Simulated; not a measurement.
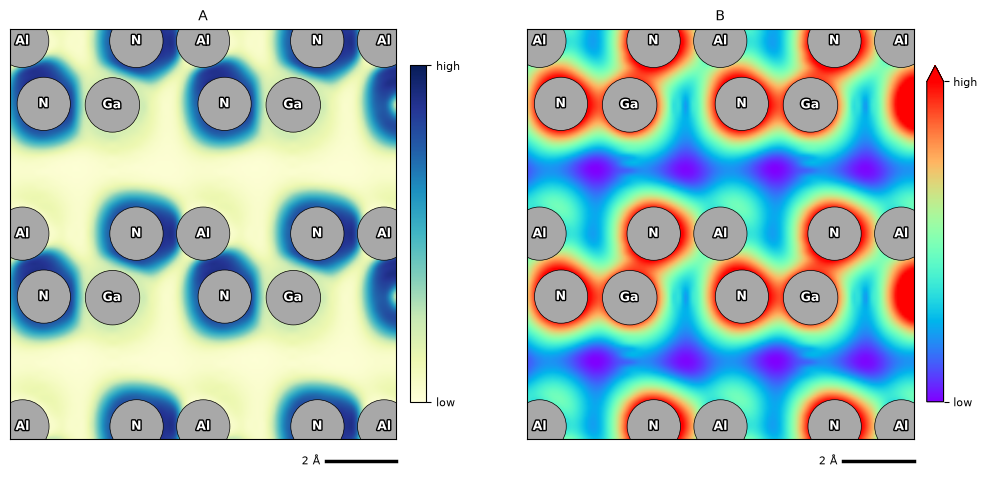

AlGa3N4: 2 fields on the (010) plane of the conventional cell, with unlabelled colour scales. Grey discs cover the atomic cores.

Space group Pm; a cell that goes back to a database of computed crystals (as listed there, or changed since), not necessarily the ambient phase; started from the database_6 prototype, which need not be the ambient phase.

All numbers below come from DFT r2SCAN, scalar-relativistic, plane waves, PAW.

The panels show electron localisation function and valence pseudo-density in some order. Assign them.

Answer. Panel A: electron localisation function. Panel B: valence pseudo-density. From the grid: Al–N (1.89 Å): ρ is about 0.7 e/Å³ halfway; the ELF peaks at about 0.90 between the atoms, as expected for a shared but strongly polarised pair. Ga–N (1.95 Å): ρ at the midpoint is about 0.76 e/Å³; the ELF peaks at about 0.85 in the valence shell of N, 0.7 Å from its nucleus, and is about 0.50 at the midpoint.

Run time: the r2SCAN cell relaxation behind this (8 atoms in its input) needed 3.1 min of wall time on one thread of Arm Neoverse V2, with a peak memory of 0.61 GiB. The host was shared, and the program was a development build.
